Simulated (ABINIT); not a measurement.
# Phonon calculation of NbIr (part 2 of 2)

Continued. System: NbIr (2 atoms in the cell). Method: Kohn-Sham DFT of a periodic cell, PBE, JTH PAW PBE v2.0, no spin polarisation (ABINIT 10.8.3); cutoff 435.38 eV, 12×12×8 k-mesh, fermi-dirac of 0.1 eV. The structure derives from an entry of the Crystallography Open Database.

Geometry of the input (Å; fractional positions):
```
2.8937  0.0000  0.0000
0.0000  2.8937  0.0000
0.0000  0.0000  3.8409
Ir 0.0000  0.0000  0.0000
Nb 0.5000  0.5000  0.5000
```

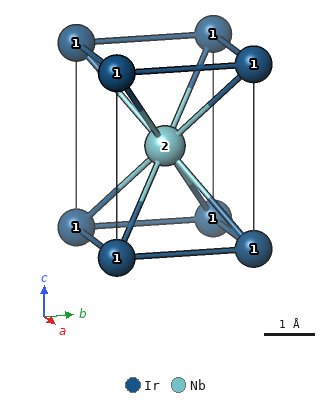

Figure 1. The structure as given in the input (ball-and-stick view of the cell of the calculation, seen slightly off an axis; atoms are numbered from 1 in the order of the input).

## The program's output, continued
```
--- !DatasetInfo
iteration_state: {dtset: 2, }
dimensions: {natom: 2, nkpt: 580, mband: 22, nsppol: 1, nspinor: 1, nspden: 1, mpw: 682, }
cutoff_energies: {ecut:  16.0, pawecutdg:  32.0, }
electrons: {nelect:   2.80000000E+01, charge:   0.00000000E+00, occopt:   3.00000000E+00, tsmear:   3.67493000E-03, }
meta: {optdriver: 1, rfphon: 1, }
...

 mkfilename : getwfk/=0, take file _WFK from output of DATASET   1.

 Exchange-correlation functional for the present dataset will be:
  GGA: Perdew-Burke-Ernzerhof functional - ixc=11
  J.P.Perdew, K.Burke, M.Ernzerhof, PRL 77, 3865 (1996)

 Real(R)+Recip(G) space primitive vectors, cartesian coordinates (Bohr,Bohr^-1):
 R(1)=  5.4683218  0.0000000  0.0000000  G(1)=  0.1828715  0.0000000  0.0000000
 R(2)=  0.0000000  5.4683218  0.0000000  G(2)=  0.0000000  0.1828715  0.0000000
 R(3)=  0.0000000  0.0000000  7.2582985  G(3)=  0.0000000  0.0000000  0.1377733
 Unit cell volume ucvol=  2.1704158E+02 bohr^3
 Angles (23,13,12)=  9.00000000E+01  9.00000000E+01  9.00000000E+01 degrees
 setup1 : take into account q-point for computing boxcut.

 Coarse grid specifications (used for wave-functions):

 getcut: wavevector=  0.0000  0.0000  0.0000  ngfft=  20  20  30
         ecut(hartree)=     16.000   => boxcut(ratio)=   2.03119

 Fine grid specifications (used for densities):

 getcut: wavevector=  0.0000  0.0000  0.0000  ngfft=  30  30  40
         ecut(hartree)=     32.000   => boxcut(ratio)=   2.15440
--------------------------------------------------------------------------------

 ==>  initialize data related to q vector <==

 The list of irreducible perturbations for this q vector is:
    1)    idir= 1    ipert=   1
    2)    idir= 3    ipert=   1
    3)    idir= 1    ipert=   2
    4)    idir= 3    ipert=   2

================================================================================

 The perturbation idir=   2  ipert=   1 is
 symmetric of a previously calculated perturbation.
 So, its SCF calculation is not needed.

 The perturbation idir=   2  ipert=   2 is
 symmetric of a previously calculated perturbation.
 So, its SCF calculation is not needed.

--------------------------------------------------------------------------------
 Perturbation wavevector (in red.coord.)   0.000000  0.000000  0.000000
 Perturbation : displacement of atom   1   along direction   1
 Found     4 symmetries that leave the perturbation invariant.
 symkpt : the number of k-points, thanks to the symmetries,
 is reduced to   245 .

--------------------------------------------------------------------------------

--------------------------------------------------------------------------------

 dfpt_looppert : total number of electrons, from k and k+q
  fully or partially occupied states are    2.800000E+01 and    2.800000E+01.
 Initialisation of the first-order wave-functions :
  ireadwf=   0

--- !BeginCycle
iteration_state: {dtset: 2, }
solver: {iscf: 7, nstep: 80, nline: 4, wfoptalg: 10, }
tolerances: {tolvrs: 1.00E-08, }
...

     iter   2DEtotal(Ha)        deltaE(Ha) residm    vres2
-ETOT  1   519.49077265051      2.261E+03 1.790E+01 1.230E+06
 ETOT  2   23.526275135545     -4.960E+02 4.549E+00 4.652E+04
 ETOT  3   1.6865007672891     -2.184E+01 1.012E-01 2.025E+02
 ETOT  4   1.6180349222100     -6.847E-02 1.022E-02 1.059E+01
 ETOT  5   1.6147957670296     -3.239E-03 5.279E-04 1.669E-01
 ETOT  6   1.6147397850569     -5.598E-05 1.678E-04 3.218E-02
 ETOT  7   1.6147355873896     -4.198E-06 7.269E-06 1.626E-02
 ETOT  8   1.6147290421127     -6.545E-06 2.507E-06 4.198E-04
 ETOT  9   1.6147288995804     -1.425E-07 1.050E-07 1.133E-04
 ETOT 10   1.6147288530442     -4.654E-08 3.463E-08 4.902E-06
 ETOT 11   1.6147288514426     -1.602E-09 1.541E-09 1.316E-06
 ETOT 12   1.6147288509474     -4.950E-10 5.265E-10 8.864E-09

 At SCF step   12       vres2   =  8.86E-09 < tolvrs=  1.00E-08 =>converged.
================================================================================

 ----iterations are completed or convergence reached----

 Mean square residual over all n,k,spin=   15.386E-14; max=  52.653E-11

 2DEtotal=    0.1614728851E+01 Ha. Also 2DEtotal=    0.439390104457E+02 eV
    (2DErelax=    1.7432898862E+03 Ha. 2DEnonrelax=   -1.7416751574E+03 Ha)
    (  non-var. 2DEtotal :    1.6146975281E+00 Ha)

--------------------------------------------------------------------------------
 Perturbation wavevector (in red.coord.)   0.000000  0.000000  0.000000
 Perturbation : displacement of atom   1   along direction   3
 Found     8 symmetries that leave the perturbation invariant.
 symkpt : the number of k-points, thanks to the symmetries,
 is reduced to   140 .

--------------------------------------------------------------------------------

--------------------------------------------------------------------------------

 dfpt_looppert : total number of electrons, from k and k+q
  fully or partially occupied states are    2.800000E+01 and    2.800000E+01.
 Initialisation of the first-order wave-functions :
  ireadwf=   0

--- !BeginCycle
iteration_state: {dtset: 2, }
solver: {iscf: 7, nstep: 80, nline: 4, wfoptalg: 10, }
tolerances: {tolvrs: 1.00E-08, }
...

     iter   2DEtotal(Ha)        deltaE(Ha) residm    vres2
-ETOT  1   3406.5861477951      6.536E+03 4.705E+01 1.213E+07
 ETOT  2   50.782747188283     -3.356E+03 5.873E+00 1.329E+05
 ETOT  3   5.4332072637828     -4.535E+01 1.237E+00 7.582E+02
 ETOT  4   5.1972279010190     -2.360E-01 6.153E-01 3.143E+01
 ETOT  5   5.1896020139959     -7.626E-03 3.189E-01 5.046E-01
 ETOT  6   5.1894508259286     -1.512E-04 1.746E-01 2.258E-02
 ETOT  7   5.1894556523532      4.826E-06 1.034E-01 2.342E-02
 ETOT  8   5.1894463622777     -9.290E-06 5.527E-02 4.052E-04
 ETOT  9   5.1894463375768     -2.470E-08 3.332E-02 3.475E-04
 ETOT 10   5.1894461915774     -1.460E-07 1.759E-02 1.888E-06
 ETOT 11   5.1894461913382     -2.392E-10 1.158E-02 1.866E-06
 ETOT 12   5.1894461905706     -7.676E-10 5.745E-03 8.460E-08
 ETOT 13   5.1894461905051     -6.548E-11 3.985E-03 5.446E-10

 At SCF step   13       vres2   =  5.45E-10 < tolvrs=  1.00E-08 =>converged.
================================================================================

 ----iterations are completed or convergence reached----

 Mean square residual over all n,k,spin=   14.232E-07; max=  39.850E-04

 2DEtotal=    0.5189446191E+01 Ha. Also 2DEtotal=    0.141212024693E+03 eV
    (2DErelax=    3.1345252283E+03 Ha. 2DEnonrelax=   -3.1293357821E+03 Ha)
    (  non-var. 2DEtotal :    5.1893821320E+00 Ha)

--------------------------------------------------------------------------------
 Perturbation wavevector (in red.coord.)   0.000000  0.000000  0.000000
 Perturbation : displacement of atom   2   along direction   1
 Found     4 symmetries that leave the perturbation invariant.
 symkpt : the number of k-points, thanks to the symmetries,
 is reduced to   245 .

--------------------------------------------------------------------------------

--------------------------------------------------------------------------------

 dfpt_looppert : total number of electrons, from k and k+q
  fully or partially occupied states are    2.800000E+01 and    2.800000E+01.
 Initialisation of the first-order wave-functions :
  ireadwf=   0

--- !BeginCycle
iteration_state: {dtset: 2, }
solver: {iscf: 7, nstep: 80, nline: 4, wfoptalg: 10, }
tolerances: {tolvrs: 1.00E-08, }
...

     iter   2DEtotal(Ha)        deltaE(Ha) residm    vres2
-ETOT  1   638.72123748420     -5.808E+02 7.388E+00 1.225E+06
 ETOT  2   7.8437619061011     -6.309E+02 1.682E+00 1.608E+04
 ETOT  3   1.6950699543994     -6.149E+00 2.302E-01 8.792E+02
 ETOT  4   1.4148416977285     -2.802E-01 1.745E-02 1.397E+01
 ETOT  5   1.4039708583087     -1.087E-02 9.578E-04 2.217E+00
 ETOT  6   1.4032141876086     -7.567E-04 1.677E-04 7.598E-03
 ETOT  7   1.4032072933997     -6.894E-06 6.282E-06 9.817E-04
 ETOT  8   1.4032070789045     -2.145E-07 8.045E-07 4.073E-04
 ETOT  9   1.4032069244248     -1.545E-07 2.770E-08 1.367E-05
 ETOT 10   1.4032069176352     -6.790E-09 4.374E-09 1.529E-06
 ETOT 11   1.4032069167346     -9.006E-10 1.276E-10 2.282E-07
 ETOT 12   1.4032069166745     -6.003E-11 2.683E-11 2.368E-09

 At SCF step   12       vres2   =  2.37E-09 < tolvrs=  1.00E-08 =>converged.
================================================================================

 ----iterations are completed or convergence reached----

 Mean square residual over all n,k,spin=   20.340E-15; max=  26.832E-12

 2DEtotal=    0.1403206917E+01 Ha. Also 2DEtotal=    0.381832053927E+02 eV
    (2DErelax=   -1.2180706953E+03 Ha. 2DEnonrelax=    1.2194739022E+03 Ha)
    (  non-var. 2DEtotal :    1.4032450719E+00 Ha)

--------------------------------------------------------------------------------
 Perturbation wavevector (in red.coord.)   0.000000  0.000000  0.000000
 Perturbation : displacement of atom   2   along direction   3
 Found     8 symmetries that leave the perturbation invariant.
 symkpt : the number of k-points, thanks to the symmetries,
 is reduced to   140 .

--------------------------------------------------------------------------------

--------------------------------------------------------------------------------

 dfpt_looppert : total number of electrons, from k and k+q
  fully or partially occupied states are    2.800000E+01 and    2.800000E+01.
 Initialisation of the first-order wave-functions :
  ireadwf=   0

--- !BeginCycle
iteration_state: {dtset: 2, }
solver: {iscf: 7, nstep: 80, nline: 4, wfoptalg: 10, }
tolerances: {tolvrs: 1.00E-08, }
...

     iter   2DEtotal(Ha)        deltaE(Ha) residm    vres2
-ETOT  1   2916.4943972065      4.916E+02 1.340E+02 9.406E+06
 ETOT  2   23.481710388037     -2.893E+03 1.210E+01 6.076E+04
 ETOT  3   5.7736043665945     -1.771E+01 2.117E+00 2.733E+03
 ETOT  4   4.9482333535233     -8.254E-01 3.961E+00 3.506E+01
 ETOT  5   4.9270420633101     -2.119E-02 4.534E-01 3.868E+00
 ETOT  6   4.9263074001150     -7.347E-04 1.015E+00 2.203E-01
 ETOT  7   4.9261946671995     -1.127E-04 1.165E-01 1.400E-03
 ETOT  8   4.9261955552788      8.881E-07 2.574E-01 3.716E-03
 ETOT  9   4.9261941238396     -1.431E-06 3.037E-02 1.796E-04
 ETOT 10   4.9261940357059     -8.813E-08 6.618E-02 2.429E-05
 ETOT 11   4.9261940244605     -1.125E-08 1.112E-02 1.424E-06
 ETOT 12   4.9261940242663     -1.942E-10 1.790E-02 3.536E-07
 ETOT 13   4.9261940240189     -2.474E-10 2.884E-03 2.308E-09

 At SCF step   13       vres2   =  2.31E-09 < tolvrs=  1.00E-08 =>converged.
================================================================================

 ----iterations are completed or convergence reached----

 Mean square residual over all n,k,spin=   10.300E-07; max=  28.841E-04

 2DEtotal=    0.4926194024E+01 Ha. Also 2DEtotal=    0.134048568310E+03 eV
    (2DErelax=   -2.4199429017E+03 Ha. 2DEnonrelax=    2.4248690957E+03 Ha)
    (  non-var. 2DEtotal :    4.9263519939E+00 Ha)

================================================================================

 ---- first-order wavefunction calculations are completed ----

 ==> Compute Derivative Database <==

  Dynamical matrix, in cartesian coordinates,
   if specified in the inputs, asr has been imposed
     j1       j2             matrix element
  dir pert dir pert     real part    imaginary part

   1    1   1    1         0.0468105382         0.0000000000
   1    1   1    2        -0.0468105382         0.0000000000

   2    1   2    1         0.0468105382         0.0000000000
   2    1   2    2        -0.0468105382         0.0000000000

   3    1   3    1         0.0934338588         0.0000000000
   3    1   3    2        -0.0934338588         0.0000000000

   1    2   1    1        -0.0468105405         0.0000000000
   1    2   1    2         0.0468105405         0.0000000000

   2    2   2    1        -0.0468105405         0.0000000000
   2    2   2    2         0.0468105405         0.0000000000

   3    2   3    1        -0.0934336619         0.0000000000
   3    2   3    2         0.0934336619         0.0000000000

  Phonon wavevector (reduced coordinates) :  0.00000  0.00000  0.00000
 Phonon energies in Hartree :
   0.000000E+00  0.000000E+00  0.000000E+00  6.403072E-04  6.403072E-04
   9.046247E-04
 Phonon frequencies in cm-1    :
   0.000000E+00  0.000000E+00  0.000000E+00  1.405312E+02  1.405312E+02
   1.985422E+02

== END DATASET(S) ==============================================================
================================================================================

 -outvars: echo values of variables after computation  --------
            acell      5.4683218067E+00  5.4683218067E+00  7.2582984555E+00 Bohr
           etotal1    -1.3461820437E+02
           etotal2     4.9261940240E+00
            fcart1    -0.0000000000E+00 -0.0000000000E+00 -0.0000000000E+00
                      -0.0000000000E+00 -0.0000000000E+00 -0.0000000000E+00
            fcart2     0.0000000000E+00  0.0000000000E+00  0.0000000000E+00
                       0.0000000000E+00  0.0000000000E+00  0.0000000000E+00
           strten1     5.6264920321E-05  5.6264920321E-05 -1.0240750993E-04
                       0.0000000000E+00  0.0000000000E+00  0.0000000000E+00
           strten2     0.0000000000E+00  0.0000000000E+00  0.0000000000E+00
                       0.0000000000E+00  0.0000000000E+00  0.0000000000E+00
           xangst      0.0000000000E+00  0.0000000000E+00  0.0000000000E+00
                       1.4468556400E+00  1.4468556400E+00  1.9204630650E+00
             xred      0.0000000000E+00  0.0000000000E+00  0.0000000000E+00
                       5.0000000000E-01  5.0000000000E-01  5.0000000000E-01
 Calculation completed.
```

## File anaddb.abo
```
.Version 10.8.3 of ANADDB
================================================================================

 -outvars_anaddb: echo values of input variables ----------------------

 Miscellaneous information :
       eivec         1
         asr         1
      chneut         0
 First list of wavevector (reduced coord.) :
       nph1l         1
       qph1l
                     0.00000000E+00  0.00000000E+00  0.00000000E+00    1.000E+00

================================================================================

 read the DDB information and perform some checks

  ==== Info on the Cryst% object ====
 Real(R)+Recip(G) space primitive vectors, cartesian coordinates (Bohr,Bohr^-1):
 R(1)=  5.4683218  0.0000000  0.0000000  G(1)=  0.1828715  0.0000000  0.0000000
 R(2)=  0.0000000  5.4683218  0.0000000  G(2)=  0.0000000  0.1828715  0.0000000
 R(3)=  0.0000000  0.0000000  7.2582985  G(3)=  0.0000000  0.0000000  0.1377733
 Unit cell volume ucvol=  2.1704158E+02 bohr^3
 Angles (23,13,12)=  9.00000000E+01  9.00000000E+01  9.00000000E+01 degrees
 Time-reversal symmetry is present
 Reduced atomic positions [iatom, xred, symbol]:
    1)    0.0000000  0.0000000  0.0000000  Ir
    2)    0.5000000  0.5000000  0.5000000  Nb

 DDB file with 3 blocks has been read.

================================================================================

 Treat the first list of vectors

  Phonon wavevector (reduced coordinates) :  0.00000  0.00000  0.00000
 Phonon energies in Hartree :
   0.000000E+00  0.000000E+00  0.000000E+00  6.403072E-04  6.403072E-04
   9.046247E-04
 Phonon frequencies in cm-1    :
   0.000000E+00  0.000000E+00  0.000000E+00  1.405312E+02  1.405312E+02
   1.985422E+02

 Eigendisplacements
 (will be given, for each mode : in cartesian coordinates
   for each atom the real part of the displacement vector,
   then the imaginary part of the displacement vector - absolute values smaller than 1.0d-7 are set to zero)
  Mode number    1   Energy    0.000000E+00
 Attention : low frequency mode.
   (Could be unstable or acoustic mode)
   1  0.00000000E+00  0.00000000E+00  1.38707869E-03
      0.00000000E+00  0.00000000E+00  0.00000000E+00
   2  0.00000000E+00  0.00000000E+00  1.38708015E-03
      0.00000000E+00  0.00000000E+00  0.00000000E+00
  Mode number    2   Energy    0.000000E+00
 Attention : low frequency mode.
   (Could be unstable or acoustic mode)
   1  0.00000000E+00  1.38707918E-03  0.00000000E+00
      0.00000000E+00  0.00000000E+00  0.00000000E+00
   2  0.00000000E+00  1.38707914E-03  0.00000000E+00
      0.00000000E+00  0.00000000E+00  0.00000000E+00
  Mode number    3   Energy    0.000000E+00
 Attention : low frequency mode.
   (Could be unstable or acoustic mode)
   1  1.38707918E-03  0.00000000E+00  0.00000000E+00
      0.00000000E+00  0.00000000E+00  0.00000000E+00
   2  1.38707914E-03  0.00000000E+00  0.00000000E+00
      0.00000000E+00  0.00000000E+00  0.00000000E+00
  Mode number    4   Energy    6.403072E-04
   1  0.00000000E+00 -9.64327883E-04  0.00000000E+00
      0.00000000E+00  0.00000000E+00  0.00000000E+00
   2  0.00000000E+00  1.99516019E-03  0.00000000E+00
      0.00000000E+00  0.00000000E+00  0.00000000E+00
  Mode number    5   Energy    6.403072E-04
   1  9.64327883E-04  0.00000000E+00  0.00000000E+00
      0.00000000E+00  0.00000000E+00  0.00000000E+00
   2 -1.99516019E-03  0.00000000E+00  0.00000000E+00
      0.00000000E+00  0.00000000E+00  0.00000000E+00
  Mode number    6   Energy    9.046247E-04
   1  0.00000000E+00  0.00000000E+00  9.64328585E-04
      0.00000000E+00  0.00000000E+00  0.00000000E+00
   2  0.00000000E+00  0.00000000E+00 -1.99515948E-03
      0.00000000E+00  0.00000000E+00  0.00000000E+00

 Analysis of degeneracies and characters (maximum tolerance=1.00E-06 a.u.)
 For each vibration mode, or group of modes if degenerate,
 the characters are given for each symmetry operation (see the list in the log file).
 Symmetry characters of vibration mode #   1
       degenerate with vibration modes #   2 to    3
  3.0 -3.0 -1.0  1.0 -1.0  1.0 -1.0  1.0  1.0 -1.0 -1.0  1.0  1.0 -1.0 -1.0  1.0
 Symmetry characters of vibration mode #   4
        degenerate with vibration mode #   5
  2.0 -2.0  0.0 -0.0 -2.0  2.0 -0.0  0.0 -0.0  0.0  0.0 -0.0  0.0 -0.0 -0.0  0.0
 Symmetry characters of vibration mode #   6
  1.0 -1.0 -1.0  1.0  1.0 -1.0 -1.0  1.0  1.0 -1.0 -1.0  1.0  1.0 -1.0 -1.0  1.0

================================================================================

 anaddb : the run completed successfully.
```

## Results in brief

| quantity | value |
| --- | --- |
| outcome | converged |
| space group (tolerance 0.01 Å) | P4/mmm (123) |
| electrons treated | 28 |
| free energy | −3663.1480 eV |
| Fermi energy of the self-consistent step | 14.473 eV |
| gap on the k-point mesh | none (metallic) |
| pressure | −0.10 GPa |
| largest force (length of the vector) | under 0.001 eV/Å |

## Notes

Spin–orbit coupling is left out, which matters for Ir.

Hardware: one thread of Intel Xeon Platinum 8488C (Sapphire Rapids). The host was shared with other jobs.
